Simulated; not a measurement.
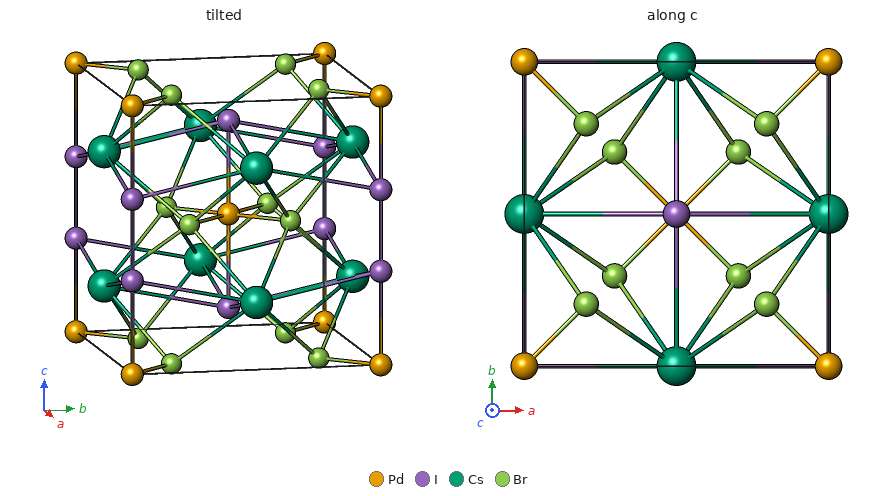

This ball-and-stick model is shown slightly off an axis and along the c axis. The frame is the conventional unit cell; atoms at its boundary are shown with their periodic copies. Cell: a = 8.42 Å, b = 8.42 Å, c = 9.01 Å, α = 90.00°, β = 90.00°, γ = 90.00°.

This is a structure as deposited in the Crystallography Open Database, scaled to 97.6 % of the listed volume, not relaxed. It was run through an electronic-structure code as a DFT input.

Q: Give a description of the structure.

A: Chemical formula Cs$_{2}$PdI$_{2}$Br$_{4}$. The atoms follow space group I4/mmm (No. 139); the Bravais lattice is body-centred tetragonal. The cell comprises 2 formula units: 4 Cs, 2 Pd, 4 I, 8 Br. The Pd atoms are each bonded to four Br and two I in a distorted octahedral arrangement (about 2.4 Å to Br, 3.1 Å to I). Each I atom has four Cs, one Pd and one I in a distorted octahedral arrangement (about 4.3 Å to Cs, 3.1 Å to Pd, 2.7 Å to I) around it. Cs bonds to eight Br and four I (about 3.8 Å to Br, 4.3 Å to I). Br is linked to four Cs and one Pd (about 3.8 Å to Cs, 2.4 Å to Pd). With all bonds counted the structure is a three-dimensional framework. Leaving out the bonds to Cs, what remains is PdI2Br4 chains along [001].

Theory: DFT, PAW plane waves, r2SCAN. Numerical settings: a plane-wave cutoff of 500 eV, k-points about 0.21 Å⁻¹ apart, Gaussian smearing of 0.036 eV, no spin polarisation.

Q: How large a gap does the method give, if there is one?

A: A semiconductor at this level, with a gap of 1.15 eV on the k-mesh.

Q: What are the atomic charges by Bader's partition?

A: Cs +0.85 e; Pd +0.46 e; I -0.09 e; Br -0.50 e.

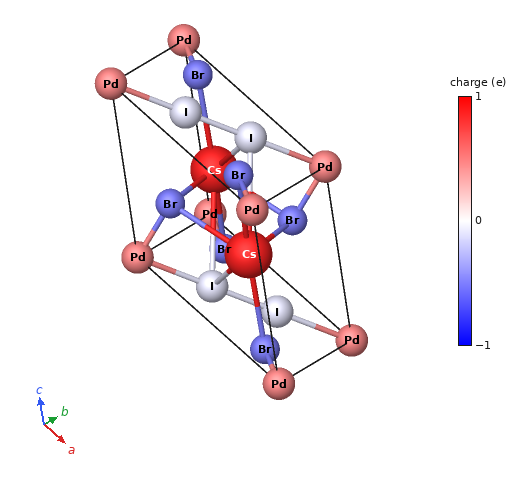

The atoms coloured by those charges. The run's cell of 9 atoms is drawn, so axes and origin can differ from the first picture.

Q: Is this an equilibrium geometry for the method given?

A: No. The largest force is 0.70 eV/Å, on I. The pressure is 1.4 GPa, so the cell would expand.

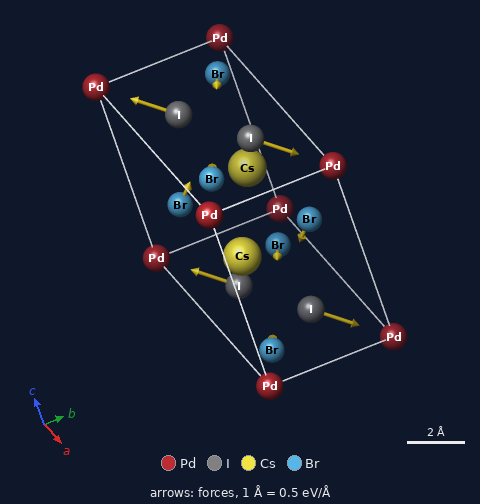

The forces as arrows. The run's cell of 9 atoms is drawn, so axes and origin can differ from the first picture.

Run time: the run behind this (9 atoms in its input) took 2.3 min of wall time on one thread (processor not recorded). The program was a development build.
